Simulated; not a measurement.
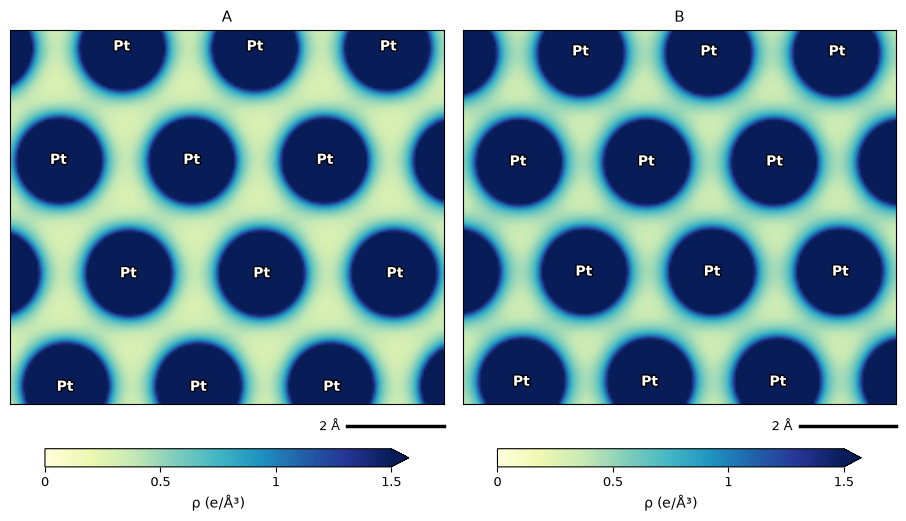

Pt. The valence charge density (pseudo) of two cells that differ in size and shape, on the (100) plane of each (indices in the axes of the calculation cell), at one length scale and on one colour scale: A has 14.6 Å³ an atom and B 13.2.

Space group I4/mmm.

All numbers below come from DFT PBEsol, scalar-relativistic, plane waves, PAW.

The density is the valence pseudo-density of a PAW calculation; it isn't the true density close to the nuclei.

The larger cell:

```
CELL_PARAMETERS angstrom
0.00000 1.90895 2.00685
1.90895 0.00000 2.00685
1.90895 1.90895 0.00000
ATOMIC_POSITIONS crystal
Pt 0.00000 0.00000 0.00000
```

The smaller cell: a = 2.665 Å, b = 2.665 Å, c = 2.630 Å, α = 60.43°, β = 60.43°, γ = 59.14°.

What changes from the larger cell to the smaller?

Answer. From the larger cell to the smaller, the shortest Pt–Pt contact goes from 2.70 to 2.63 Å, and the density at its midpoint from 0.43 to 0.49 e/Å³; the pressure goes from 9 to 53 GPa.

Run times: of two timed runs behind this (PBEsol single point), the shorter took 9 s of wall time and the longer 9.9 s, on one thread of Intel Xeon Platinum 8259CL (Skylake/Cascade Lake). The hosts were shared with other jobs. The program was a development build.
